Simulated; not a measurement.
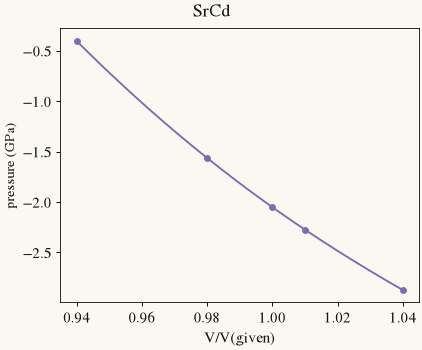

The figure shows the pressure against V/V(given) for SrCd, space group Pm-3m (No. 221).

Structure:
```xyz
2
Lattice="4.0030 0.0000 0.0000 0.0000 4.0030 0.0000 0.0000 0.0000 4.0030" Properties=species:S:1:pos:R:3 pbc="T T T"
Sr    2.0015    2.0015    2.0015
Cd    0.0000    0.0000    0.0000
```

Method: periodic Kohn-Sham DFT of a crystal at fixed atoms, scaled to the stated factor times the given cell; pressure positive in compression. Level: LDA.

- method: frozen-core PAW
- relativity: scalar
- k mesh: 10×10×10
- occupations: Fermi–Dirac
- smearing width: 0.08 eV
- wave cutoff: 420 eV
- PAW set: soft_2

V(given) is 32.07 Å³/atom.

Question: What does the pressure do across the range?

Answer: It falls from −0.402 GPa at V/V(given) 0.94 to −2.873 GPa at 1.04.

Caveats: PAW files made with PBE; the volumes run don't bracket the minimum of the energy, so any equilibrium value is extrapolated.

The computed values:

```json
{"V/V(given)": "0.94", "pressure (GPa)": "-0.402"}
{"V/V(given)": "0.98", "pressure (GPa)": "-1.563"}
{"V/V(given)": "1.00", "pressure (GPa)": "-2.051"}
{"V/V(given)": "1.01", "pressure (GPa)": "-2.274"}
{"V/V(given)": "1.04", "pressure (GPa)": "-2.873"}
```

Run times: 5 timed runs behind this (inputs of 2 atoms) needed 7.9 to 23 s of wall time each (median 8 s), on one thread of Arm Neoverse N1. Launch command: `dft run input.yaml --threads 1 --pin off --max-ram 3072MiB --backend cpu --events-out ev --progress --plain --runs-dir out`. The hosts were shared with other jobs. The program was a development build.
